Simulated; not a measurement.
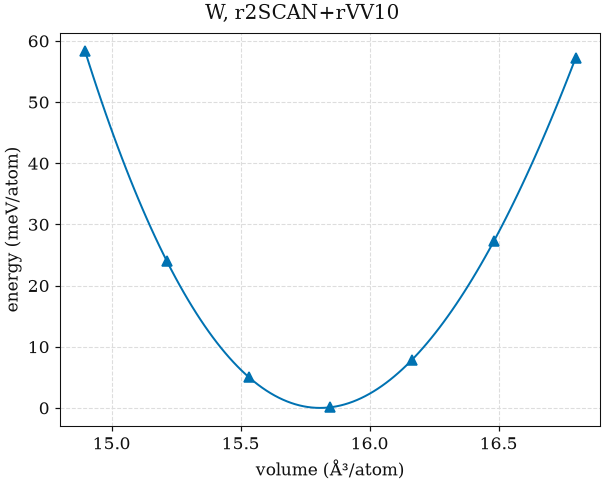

The picture above shows the energy against volume for W, space group Im-3m (No. 229).

Starting cell:
```xyz
1
Lattice="-1.5823 1.5823 1.5823 1.5823 -1.5823 1.5823 1.5823 1.5823 -1.5823" Properties=species:S:1:pos:R:3 pbc="T T T"
W     0.0000    0.0000    0.0000
```

Computed with an electronic-structure code: plane-wave DFT, no spin polarisation; energies at scaled volumes of the given cell, shape and fractions fixed, counted from the fit's minimum, third-order Birch-Murnaghan fit. Level: r2SCAN with rVV10.

- k mesh: 12×12×12
- occupations: Fermi–Dirac
- smearing width: 0.05 eV
- potentials: built-in PAW
- wave cutoff: 500 eV
- density cutoff: 2500 eV

From this curve and the settings, what does the calculation give for the pressure at the same points?

The pressure falls from 21.46 GPa at volume 14.90 Å³/atom to −17.60 GPa at 16.80 Å³/atom, and changes sign near 15.81 Å³/atom.

```csv
volume (Å³/atom),pressure (GPa)
14.90,21.46
15.21,13.35
15.53,5.95
15.85,-0.81
16.16,-6.97
16.48,-12.56
16.80,-17.60
```

The run behind this needed 12 s of wall time on 2 threads of Arm Neoverse V1. The host was shared, and the program was a development build.
